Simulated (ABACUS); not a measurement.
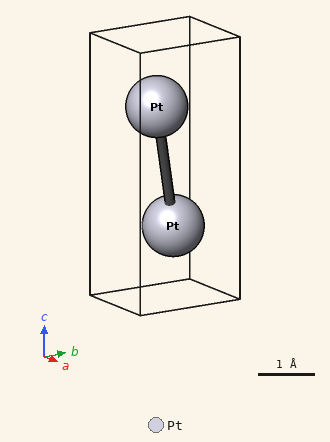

Figure 1. The starting structure (ball-and-stick view of the cell of the calculation, seen slightly off an axis). An atom can appear more than once, as a periodic image. Near neighbours in the periodic cell (some may lie outside the picture): Pt has 12 Pt at 2.76 to 2.88 Å.

# Pt: geometry relaxation (part 1 of 3)

The run: geometry relaxation of Pt (P6₃/mmc, 2 atoms in the cell). Method and program: Kohn-Sham DFT of a periodic cell, PBE, PseudoDojo NC SR 0.4.1 PBE standard, no spin polarisation (ABACUS 3.10.1).

The structure derives from a Materials Project entry. It belongs to a series of runs on one base structure; here: pressure_kbar = 0.

### What the program printed
```
ABACUS v3.10.1

               Atomic-orbital Based Ab-initio Computation at UStc

 ------------------------------------------------------------------------------------

 READING GENERAL INFORMATION
                           global_out_dir = OUT.Pt/
                           global_in_card = INPUT
                               pseudo_dir = ./
                              orbital_dir =
                                    DSIZE = 4
                                    GSIZE = 1

 READING UNITCELL INFORMATION
                                    ntype = 1
                  lattice constant (Bohr) = 1.88973
              lattice constant (Angstrom) = 1

 READING ATOM TYPE 1
                               atom label = Pt
                      L=0, number of zeta = 1
                      L=1, number of zeta = 1
                      L=2, number of zeta = 1
             number of atom for this type = 2

                        TOTAL ATOM NUMBER = 2
DIRECT COORDINATES
    atom                   x                   y                   z     mag                  vx                  vy                  vz
taud_Pt1            0.3333333333        0.6666666667        0.2500000000  0.0000        0.0000000000        0.0000000000        0.0000000000
taud_Pt2            0.6666666667        0.3333333333        0.7500000000  0.0000        0.0000000000        0.0000000000        0.0000000000

                          Volume (Bohr^3) = 213.444
                             Volume (A^3) = 31.6291

 Lattice vectors: (Cartesian coordinate: in unit of a_0)
             +2.76067                  +0                  +0
             -1.38033            +2.39081                  +0
                   +0                  +0            +4.79213
 Reciprocal vectors: (Cartesian coordinate: in unit of 2 pi/a_0)
            +0.362231           +0.209134                  -0
                   -0           +0.418269                  -0
                   +0                  -0           +0.208675
 The esolver type has been set to : ksdft_pw

                PAO radial cut off (Bohr) = 7

 Read in pseudopotential file is Pt.upf
                     pseudopotential type = NC
          exchange-correlation functional = PBE
                 nonlocal core correction = 1
                        valence electrons = 18
                                     lmax = 3
                           number of zeta = 4
                     number of projectors = 8
                           L of projector = 0
                           L of projector = 0
                           L of projector = 1
                           L of projector = 1
                           L of projector = 2
                           L of projector = 2
                           L of projector = 3
                           L of projector = 3
     initial pseudo atomic orbital number = 20

 SETUP THE ELECTRONS NUMBER
            electron number of element Pt = 18
      total electron number of element Pt = 36
            AUTOSET number of electrons:  = 36
                           occupied bands = 18
                                   NBANDS = 22
                                   NLOCAL = 18

%%%%%%%%%%%%%%%%%%%%%%%%%%%%%%%%%%%%%%%%%%%%%%%%%%%%%%%%%%%%%%%%%%%%%%%%%%%%%%%%%%%%%%%%%%%%%%%%%%%%%%%%%%
 Warning: the number of valence electrons in pseudopotential > 10 for Pt: [Xe] 4f14 5d9 6s1
 Pseudopotentials with additional electrons can yield (more) accurate outcomes, but may be less efficient.
 If you're confident that your chosen pseudopotential is appropriate, you can safely ignore this warning.
%%%%%%%%%%%%%%%%%%%%%%%%%%%%%%%%%%%%%%%%%%%%%%%%%%%%%%%%%%%%%%%%%%%%%%%%%%%%%%%%%%%%%%%%%%%%%%%%%%%%%%%%%%

 SETUP THE PLANE WAVE BASIS
 energy cutoff for charge/potential (unit:Ry) = 336
            fft grid for charge/potential = [ 32, 32, 54 ]
                        fft grid division = [ 1, 1, 1 ]
        big fft grid for charge/potential = [ 32, 32, 54 ]
                                     nbxx = 55296
                                     nrxx = 55296

 SETUP PLANE WAVES FOR CHARGE/POTENTIAL
                    number of plane waves = 22229
                         number of sticks = 637

 PARALLEL PW FOR CHARGE/POTENTIAL
     PROC   COLUMNS(POT)             PW
        1            637          22229
 --------------- sum -------------------
        1            637          22229
                            number of |g| = 1115
                                  max |g| = 30.3789
                                  min |g| = 0

----------- Double Check Mixing Parameters Begin ------------
mixing_type: broyden
mixing_beta: 0.7
mixing_gg0: 1
mixing_gg0_min: 0.1
mixing_ndim: 8
----------- Double Check Mixing Parameters End ------------

 LATTICE VECTORS: (CARTESIAN COORDINATE: IN UNIT OF A0)
             +2.76067                  +0                  +0
             -1.38033            +2.39081                  +0
                   +0                  +0            +4.79213
                       right hand lattice = 1
                                   NORM_A = 2.76067
                                   NORM_B = 2.76067
                                   NORM_C = 4.79213
                           ALPHA (DEGREE) = 90
                           BETA  (DEGREE) = 90
                           GAMMA (DEGREE) = 120

 The lattice vectors have been changed (STRU_SIMPLE.cif)

(for optimal symmetric configuration:)
                             BRAVAIS TYPE = 4
                     BRAVAIS LATTICE NAME = 04. Hexagonal cell
                                    ibrav = 4
                                    IBRAV = 4
                                  BRAVAIS = HEXAGONAL CELL
                       LATTICE CONSTANT A = 2.76067
                                C/A RATIO = 1.73586
Original cell was already a primitive cell.
                        ROTATION MATRICES = 24
              PURE POINT GROUP OPERATIONS = 12
                   SPACE GROUP OPERATIONS = 24
                                       C2 = 3
                                       C3 = 2
                                       C4 = 0
                                       C6 = 0
                                       S1 = 3
                                       S3 = 0
                                       S4 = 0
                                       S6 = 2
                              POINT GROUP = D_3d
                                       C2 = 7
                                       C3 = 2
                                       C4 = 0
                                       C6 = 2
                                       S1 = 7
                                       S3 = 2
                                       S4 = 0
                                       S6 = 2
               POINT GROUP IN SPACE GROUP = D_6h

 SETUP K-POINTS
                                    nspin = 1
                   Input type of k points = Monkhorst-Pack(Gamma)
                                   nkstot = 256
                       right hand lattice = 1
(for reciprocal lattice: )
                             BRAVAIS TYPE = 4
                     BRAVAIS LATTICE NAME = 04. Hexagonal cell
                                    ibrav = 4
                       right hand lattice = 1
(for k-lattice: )
                             BRAVAIS TYPE = 4
                     BRAVAIS LATTICE NAME = 04. Hexagonal cell
                                    ibrav = 4
                       right hand lattice = 1
                        ROTATION MATRICES = 24
                               nkstot_ibz = 30
K-POINTS REDUCTION ACCORDING TO SYMMETRY
     IBZ    DIRECT_X    DIRECT_Y    DIRECT_Z  WEIGHT  ibz2bz
       1  0.00000000  0.00000000  0.00000000  0.0039       0
       2 -0.12500000  0.12500000  0.00000000  0.0234       1
       3 -0.25000000  0.25000000  0.00000000  0.0234       2
       4 -0.37500000  0.37500000  0.00000000  0.0234       3
       5  0.50000000  0.50000000  0.00000000  0.0117       4
       6 -0.12500000  0.25000000  0.00000000  0.0234       9
       7 -0.25000000  0.37500000  0.00000000  0.0469      10
       8  0.50000000  0.37500000  0.00000000  0.0469      11
       9  0.50000000  0.25000000  0.00000000  0.0234      18
      10  0.37500000  0.37500000  0.00000000  0.0234      19
      11  0.00000000  0.00000000  0.25000000  0.0078      64
      12 -0.12500000  0.12500000  0.25000000  0.0469      65
      13 -0.25000000  0.25000000  0.25000000  0.0469      66
      14 -0.37500000  0.37500000  0.25000000  0.0469      67
      15  0.50000000  0.50000000  0.25000000  0.0234      68
      16 -0.12500000  0.25000000  0.25000000  0.0469      73
      17 -0.25000000  0.37500000  0.25000000  0.0938      74
      18  0.50000000  0.37500000  0.25000000  0.0938      75
      19  0.50000000  0.25000000  0.25000000  0.0469      82
      20  0.37500000  0.37500000  0.25000000  0.0469      83
      21  0.00000000  0.00000000  0.50000000  0.0039     128
      22 -0.12500000  0.12500000  0.50000000  0.0234     129
      23 -0.25000000  0.25000000  0.50000000  0.0234     130
      24 -0.37500000  0.37500000  0.50000000  0.0234     131
      25  0.50000000  0.50000000  0.50000000  0.0117     132
      26 -0.12500000  0.25000000  0.50000000  0.0234     137
      27 -0.25000000  0.37500000  0.50000000  0.0469     138
      28  0.50000000  0.37500000  0.50000000  0.0469     139
      29  0.50000000  0.25000000  0.50000000  0.0234     146
      30  0.37500000  0.37500000  0.50000000  0.0234     147

                               nkstot now = 30
[... K-POINTS DIRECT COORDINATES: 30 rows ...]

           k-point number in this process = 8
       minimum distributed K point number = 7
[... stars of the k points ...]

[... K-POINTS CARTESIAN COORDINATES: 8 rows ...]

[... K-POINTS DIRECT COORDINATES: 8 rows ...]

 SETUP PLANE WAVES FOR WAVE FUNCTIONS
     energy cutoff for wavefunc (unit:Ry) = 84
              fft grid for wave functions = [ 32, 32, 54 ]
                    number of plane waves = 4031
                         number of sticks = 199

 PARALLEL PW FOR WAVE FUNCTIONS
     PROC   COLUMNS(POT)             PW
        1            199           4031
 --------------- sum -------------------
        1            199           4031

 SETUP NONLOCAL PSEUDOPOTENTIALS IN PLANE WAVE BASIS
 Pt non-local projectors:
 projector 1 L=0
 projector 2 L=0
 projector 3 L=1
 projector 4 L=1
 projector 5 L=2
 projector 6 L=2
 projector 7 L=3
 projector 8 L=3
      TOTAL NUMBER OF NONLOCAL PROJECTORS = 64

 Init Non-Local PseudoPotential table :
 Init Non-Local-Pseudopotential done.

                                     npwx = 2829

 Make real space PAO into reciprocal space.
       max mesh points in Pseudopotential = 701
     dq(describe PAO in reciprocal space) = 0.01
                                    max q = 1841

 number of pseudo atomic orbitals for Pt is 4
WARNING: norm of atomic wavefunction # 3 of atomic type Pt is 0.999881, renormalized
WARNING: norm of atomic wavefunction # 4 of atomic type Pt is 0.997439, renormalized

 -------------------------------------------
 STEP OF RELAXATION : 1
 -------------------------------------------
                                 init_chg = atomic

 PW ALGORITHM --------------- ION=   1  ELEC=   1--------------------------------
 Notice: Threshold on eigenvalues was too large.
 hsover_error=0.36 > DRHO=0.157735
 Origin diag ethr = 0.01
 New diag ethr = 0.000438154

 Density error is 0.162244826355
                          Error Threshold = 0.000438153543514
----------------------------------------------------------
     Energy           Rydberg                 eV
----------------------------------------------------------
 E_KohnSham     -522.3107007783      -7106.4016569575
 E_Harris       -528.0308896735      -7184.2288195689
 E_Fermi        1.6975720033         23.0966520106
----------------------------------------------------------

 PW ALGORITHM --------------- ION=   1  ELEC=   2--------------------------------

 Density error is 0.0285895240119
                          Error Threshold = 0.000450680073209
----------------------------------------------------------
     Energy           Rydberg                 eV
----------------------------------------------------------
 E_KohnSham     -522.3526882118      -7106.9729252975
 E_Harris       -520.0196044501      -7075.2296922269
 E_Fermi        1.5942470101         21.6908433574
----------------------------------------------------------

 PW ALGORITHM --------------- ION=   1  ELEC=   3--------------------------------

 Density error is 0.000500367824743
                          Error Threshold = 7.94153444774e-05
----------------------------------------------------------
     Energy           Rydberg                 eV
----------------------------------------------------------
 E_KohnSham     -522.3595525738      -7107.0663197343
 E_Harris       -522.5796445755      -7110.0608250413
 E_Fermi        1.6256700531         22.1183757900
----------------------------------------------------------

 PW ALGORITHM --------------- ION=   1  ELEC=   4--------------------------------

 Density error is 1.01754511916e-05
                          Error Threshold = 1.38991062428e-06
----------------------------------------------------------
     Energy           Rydberg                 eV
----------------------------------------------------------
 E_KohnSham     -522.3596479946      -7107.0676180005
 E_Harris       -522.3598020002      -7107.0697133542
 E_Fermi        1.6220705873         22.0694025455
----------------------------------------------------------

 PW ALGORITHM --------------- ION=   1  ELEC=   5--------------------------------

 Density error is 7.02386356335e-07
                          Error Threshold = 2.82651421988e-08
----------------------------------------------------------
     Energy           Rydberg                 eV
----------------------------------------------------------
 E_KohnSham     -522.3596504383      -7107.0676512496
 E_Harris       -522.3579459777      -7107.0444608728
 E_Fermi        1.6221351145         22.0702804831
----------------------------------------------------------

 PW ALGORITHM --------------- ION=   1  ELEC=   6--------------------------------

 Density error is 1.01943290127e-07
                          Error Threshold = 1.95107321204e-09
----------------------------------------------------------
     Energy           Rydberg                 eV
----------------------------------------------------------
 E_KohnSham     -522.3596505097      -7107.0676522206
 E_Harris       -522.3608595067      -7107.0841014689
 E_Fermi        1.6222094276         22.0712915646
----------------------------------------------------------
```
